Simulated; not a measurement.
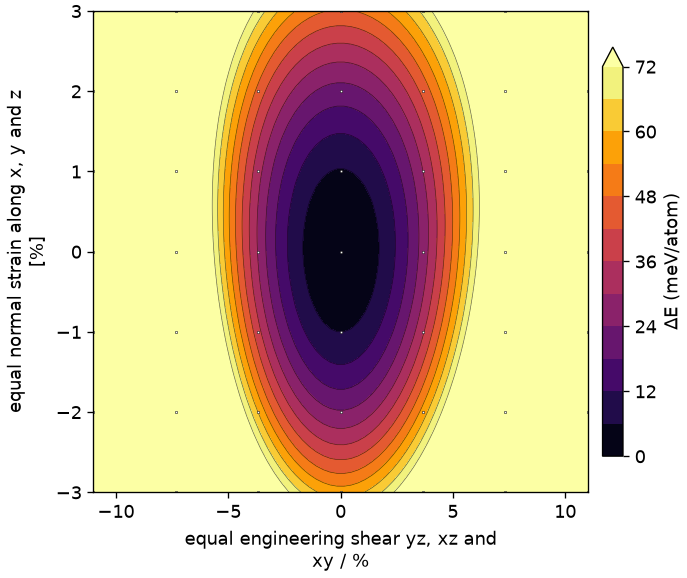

Al₃GaN₄ (P-43m, No. 215; 8 atoms in the cell). 
- The energy is mapped over two homogeneous strains (x, y and z along the cube axes).
- The first coordinate is: equal engineering shear yz, xz and xy; the second: equal normal strain along x, y and z.
- Nothing is relaxed (fractional coordinates fixed).
- Grid: 7 × 7 points.
- Points are written as (first, second).
- Energies are in meV/atom, from the lowest grid point.
- All numbers below come from DFT PBE, scalar-relativistic, plane waves, PAW. Settings: cutoff 520 eV, k-mesh 6×6×6, gaussian smearing 0.05 eV, no spin polarisation.

In the figure: filled contours, dots at the grid points, one colour for all values above the top of the scale. Between grid points the surface is interpolated.

**Where is the minimum, and how stiff is the crystal against these two strains (in GPa)?**

The interpolated minimum is at 0.0 % and 0.0 %. Divided by the cell volume of 87.4 Å³, the second derivatives of the energy there are about 610 GPa along the first strain and 1700 GPa along the second, with a cross term of about 0 GPa (clamped ions). Round the minimum the two coordinates are nearly uncoupled.

Run time: the run behind this (8 atoms in its input) took 7.6 min (wall time) on 2 threads of Intel Xeon at 2.5 GHz (Skylake/Cascade Lake). The command was `dft run input.yaml --threads 2 --pin off --max-ram 4096MiB --backend cpu --events-out ev --progress --plain --runs-dir out`. The host was shared with other jobs. The program was a development build.
